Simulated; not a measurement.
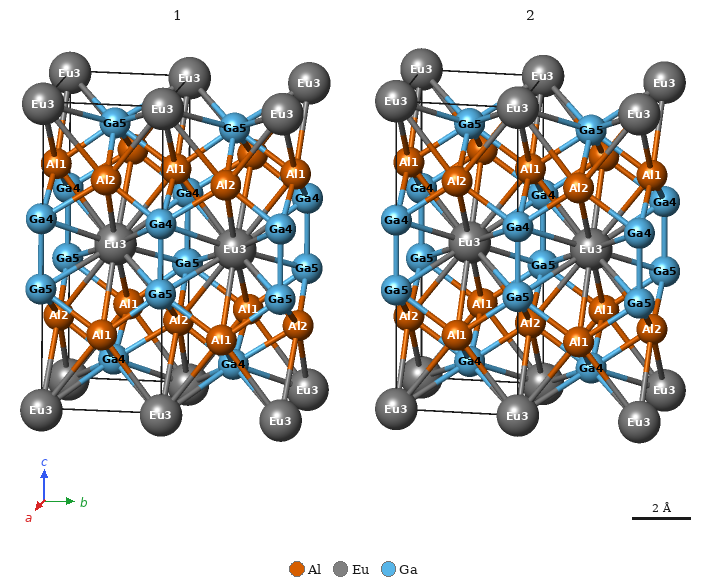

Two geometries of crystalline EuAl2Ga2 (built on the EuAl2Ga2-type type): one is the relaxed structure, the other was perturbed away from it. A ball-and-stick model of the conventional cell (2 times the calculation's cell), repeated 1 × 2 × 1 with one cell outlined, seen slightly off an axis. Lengths and directions refer to the drawn axes.

Computed with an electronic-structure code, DFT PBE, scalar-relativistic, plane waves, PAW. Set-up: plane-wave cutoff 420 eV; k-point mesh 10 × 10 × 10; occupations gaussian; smearing width 0.05 eV; collinear spin.

Which is the distorted one, and what does the distortion cost?

Structure 1 is the perturbed one. The cell is strained by +0.9 % roughly along [2 −1 0], −2.9 % roughly along [2 3 −1], none along the third axis (volume −2.0 %) and atoms are displaced by up to 0.17 Å (root mean square over those that move 0.11 Å) relative to the cell: Al2 0.17 Å along [−3 2 0], Eu3 0.13 Å in a general direction near +a, Ga5 0.08 Å roughly along [−1 −1 0]. No relaxation follows. Among the bonded contacts that change: Eu–Ga 3.284 → 3.014 to 3.391 Å, Al–Ga 2.621 → 2.428 to 2.722 Å, Al–Eu 3.494 → 3.392 to 3.666 Å, Ga–Ga 2.505 → 2.532 Å. The space group (tolerance 0.01 Å) goes from I4/mmm (No. 139) to P1 (No. 1). Energy change: +52.3 meV per atom. The pressure goes from 0.0 to 2.6 GPa. The principal stresses (compression positive) are 6.4 GPa along [3 3 −1], 2.0 GPa roughly along [2 −3 −1], −0.7 GPa roughly along [2 0 1]. The largest force is 1.4 eV/Å, on Ga4, along [3 3 −1]. The forces mostly point back along the displacements (cosine −0.83). The absolute magnetisation per cell goes from 7.14 to 7.13 μB (net moment 6.98 and 6.97 μB).

Limits of the set-up: 4f states are treated without a Hubbard U.

Wall time of the runs with 5 atoms in the input: PBE cell relaxation, 41 s; PBE single point, 81 s. They ran on 4 threads of Intel Xeon 6975P-C (Granite Rapids). Launch command: `dft run input.yaml --threads 4 --pin off --max-ram 7168MiB --backend cpu --events-out ev --progress --plain --runs-dir out`. The times give a sense of scale, and aren't a controlled comparison. The hosts were shared, so the times are rough. The program was a development build.
